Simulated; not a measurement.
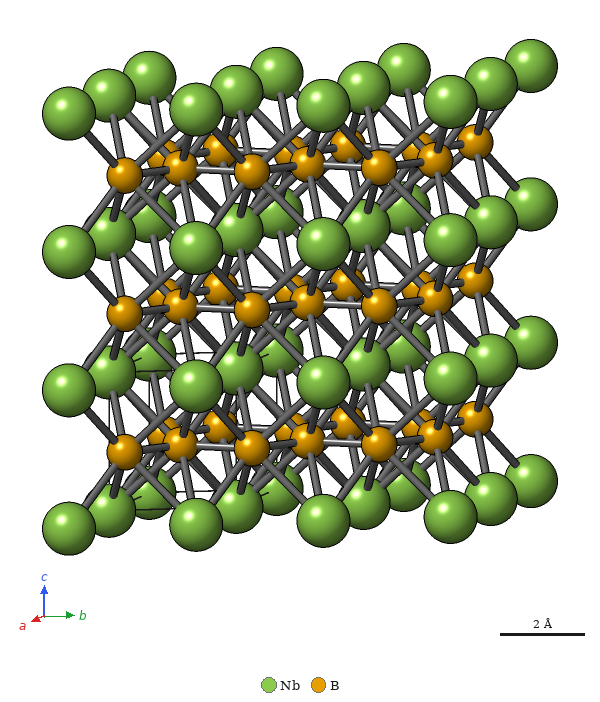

*The structure as given in the input (ball-and-stick view of the cell of the calculation, repeated 2 × 3 × 3, seen slightly off an axis).*

Near neighbours in the crystal (not all of them lie inside the picture): Nb has 12 B at 2.45 Å; B has 3 B at 1.80 Å and 6 Nb at 2.45 Å.

NbB₂: single-point calculation

NbB₂ (3 atoms in the cell), set up with DFT, PBE, norm-conserving pseudopotentials, the program's default files, scalar-relativistic.

The structure derives from a Materials Project entry. It belongs to a series of runs on one base structure; here: volume scaled by 1, norm-conserving files.

## Input
```yaml
crystal:
  lattice:
    - [3.1110939549, 0.0, 0.0]
    - [-1.5555469774, 2.6942863985, 0.0]
    - [0.0, 0.0, 3.34520631]
  atoms:
    - { symbol: Nb, position: [0.0, 0.0, 0.0] }
    - { symbol: B, position: [0.3333333333, 0.6666666667, 0.5] }
    - { symbol: B, position: [0.6666666667, 0.3333333333, 0.5] }
kpoints:
  mp_grid: { grid: [13, 13, 11] }
scf:
  occupations: { method: fermi_dirac, width: 0.05 }
hamiltonian:
  xc: pbe
  pseudopotentials: { kind: nc }
output:
  forces: true
  stress: true
  eigenvalues: true
  efg: { contact_densities: true }
  populations: true
```

Run as:
```bash
dft run input.yaml --threads 1 --pin off --max-ram 3072MiB --backend cpu --events-out ev --progress --plain --runs-dir out
```

## Output
```
Error: output.efg without hamiltonian.pseudopotentials.kind: paw|paw_fr|all_electron or hamiltonian.pseudopotentials.kind: all_electron — the all-electron EFG reconstruction needs the PAW one-centre densities; drop the efg request, or set kind: paw (paw_fr under spin-orbit coupling) (under a functional that reads the kinetic-energy density, kind: paw is refused in some combinations and carries risks of its own in the rest: see hamiltonian.xc for the refusals and hamiltonian.pseudopotentials.kind for the risks, both in the input reference; kind: paw is refused beside gw.static_remainder)
```

## What the run reported

| quantity | value |
| --- | --- |
| outcome | refused by the program |
| space group (tolerance 0.01 Å) | P6/mmm (191) |
| hardware | 1 thread of Arm Neoverse V1, 24 GiB of memory available, shared host |

## Diagnosis

The program refused the input: “output.efg without hamiltonian.pseudopotentials.kind: paw|paw_fr|all_electron or hamiltonian.pseudopotentials.kind: all_electron — the all-electron EFG reconstruction needs the PAW one-centre densities …”

Timing: the run behind this (3 atoms in its input) lasted 0.03 s of wall time on one thread of Arm Neoverse V1. The machine was shared, so the time is rough. The program was a development build.
